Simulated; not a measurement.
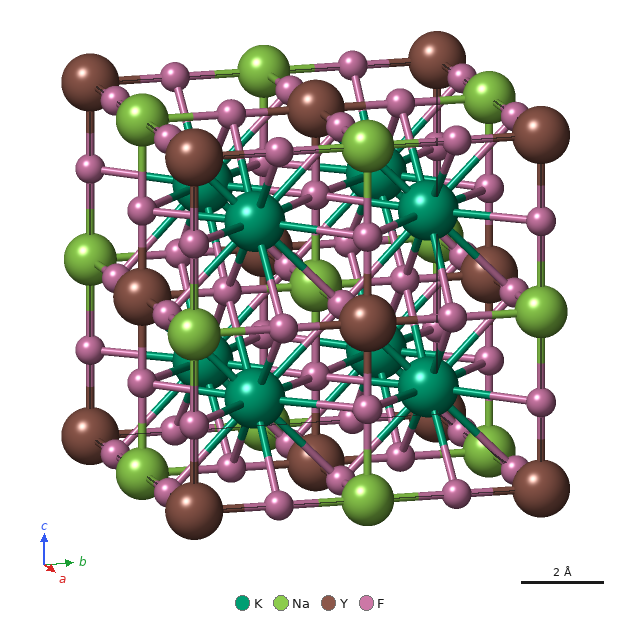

We look at a ball-and-stick model of the crystal slightly off an axis. The conventional unit cell is drawn as a box.

Treated as bonds: F–K up to 3.38 Å, F–Na up to 2.87 Å, F–Y up to 2.73 Å (cut-off distances).

The composition is K2NaYF6.

Question: To which structure type does it belong?

Answer: Double perovskite (elpasolite, K₂NaAlF₆ type).

Question: What is K bonded to?

Answer: Each K has twelve F in a cuboctahedral arrangement at about 3.1 Å.

Question: What is Na bonded to?

Answer: Six F in an octahedral arrangement at about 2.3 Å.

Its origin is a structure listed in the Materials Project. This is the structure after a relaxation with DFT PBE, scalar-relativistic, plane waves, PAW.

The PBE cell relaxation behind this (10 atoms in its input) took 32 s on 2 threads of AMD EPYC (Zen 3), with a peak memory of 0.56 GiB. The host was shared, and the program was a development build.
